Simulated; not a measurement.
```yaml
crystal:
  lattice:
    - [3.29931, 0.00000, 0.00000]
    - [-1.64966, 2.85729, 0.00000]
    - [0.00000, 0.00000, 9.78840]
  atoms:
    - { symbol: Sn, position: [0.00000, 0.00000, 0.50000] }
    - { symbol: Sn, position: [0.00000, 0.00000, 0.00000] }
    - { symbol: O, position: [0.66667, 0.33333, 0.40663] }
    - { symbol: O, position: [0.66667, 0.33333, 0.09337] }
    - { symbol: O, position: [0.33333, 0.66667, 0.59337] }
    - { symbol: O, position: [0.33333, 0.66667, 0.90663] }
```

Space group P6₃/mmc; a structure from a database of computed crystals, not necessarily the ambient phase; changed on purpose from its base cell (shift of O3 along [0 0 1], its symmetry partners moved alike: +0.050 A in the relaxed cell; c/a of the conventional cell at fixed volume 2.9668); not relaxed (largest force 0.7 eV/Å).

Level of theory: DFT PBE+D3(BJ), scalar-relativistic, plane waves, PAW.

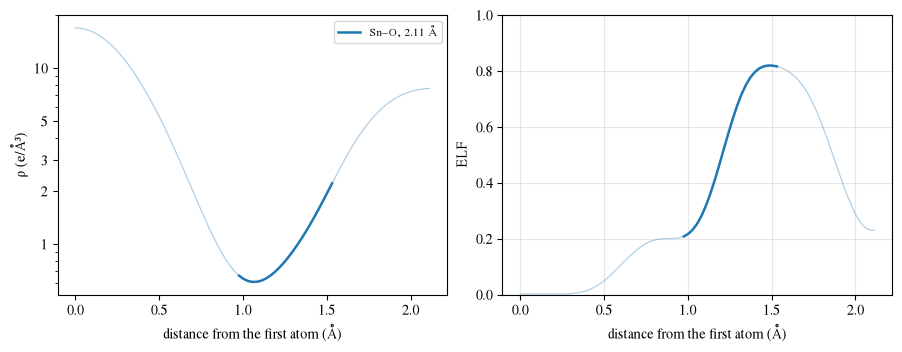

SnO2. Valence charge density (pseudo) and ELF along straight lines between neighbouring atoms. Thin, pale parts lie inside the atomic spheres.

In a PAW calculation such maps are meaningful between the atoms, not at the nuclei.

Q: What can be read from the curves?

A: Sn–O (2.11 Å): the density is about 0.61 e/Å³ at the midpoint; the ELF peaks at about 0.80 in the valence shell of O, 0.6 Å from its nucleus, and is about 0.25 at the midpoint; no shared electron pair shows on this line.

Run time: the PBE+D3(BJ) single point behind this (6 atoms in its input) took 4 s of wall time on one thread of AMD EPYC 9R45 (Zen 5). The command was `dft run input.yaml --threads 1 --pin off --max-ram 2048MiB --backend cpu --events-out ev --progress --plain --runs-dir out`. The host was shared, and the program was a development build.
